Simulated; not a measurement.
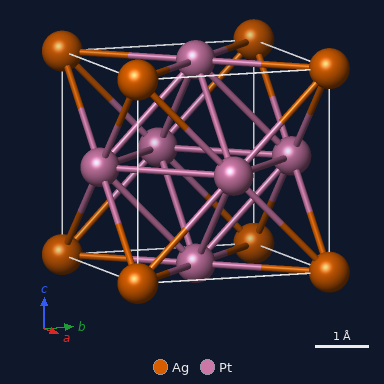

We look at a ball-and-stick model of the crystal slightly off an axis. Thin lines show the conventional unit cell, with boundary atoms drawn in all their periodic places. Cell: a = 3.94 Å, b = 3.94 Å, c = 3.94 Å, α = 90.00°, β = 90.00°, γ = 90.00°.

Its origin is a structure as deposited in the Crystallography Open Database. Earlier steps of the study, as a rule a relaxation of our own, may have changed the cell and positions, so they can lie some per cent off the listed ones. It was run through an electronic-structure code as a DFT input.

> Notes on the structure:

The solid is AgPt$_{3}$. The structure has Pm-3m (No. 221) symmetry and a primitive cubic lattice. It belongs to the family called Cu₃Au (L1₂) type. One cell contains 1 Ag, 3 Pt, 4 atoms in all. The Ag atoms are each bonded to twelve Pt in a cuboctahedral arrangement at about 2.8 Å. Pt is surrounded by eight Pt and four Ag in a cuboctahedral arrangement (about 2.8 Å to Pt, 2.8 Å to Ag). The bonds build a three-dimensional framework.

Level of theory and settings: DFT PBEsol, scalar-relativistic, plane waves, PAW, plane waves to 420 eV, a 10×10×10 grid in reciprocal space, Gaussian smearing of 0.1 eV, no spin polarisation.

> Metal or not?

No gap: in this calculation bands cross the Fermi level.

> What are the atomic charges by Bader's partition?

Ag +0.29 e; Pt -0.10 e.

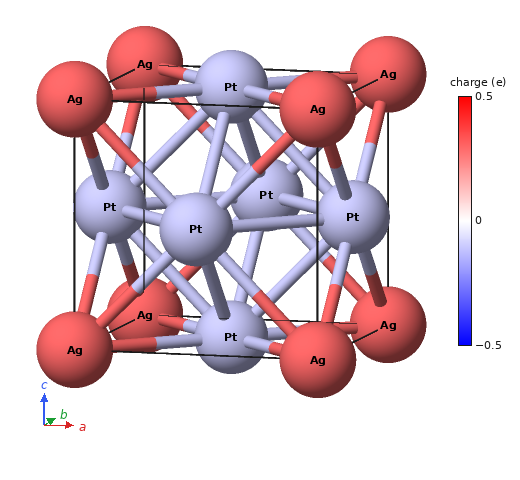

The atoms coloured by those charges. The run's cell of 4 atoms is drawn.

> Do the forces and the stress vanish for this geometry?

Yes. All forces vanish to within 0.01 eV/Å. The pressure is 0.0 GPa, close to zero.

A run of the PBEsol single point behind this (4 atoms in its input) took 46 s of wall time on one thread of Arm Neoverse V1, with a peak memory of 0.45 GiB. The command was `dft run input.yaml --threads 1 --pin off --max-ram 2560MiB --backend cpu --events-out ev --progress --plain --runs-dir out`. The host was shared, and the program was a development build.
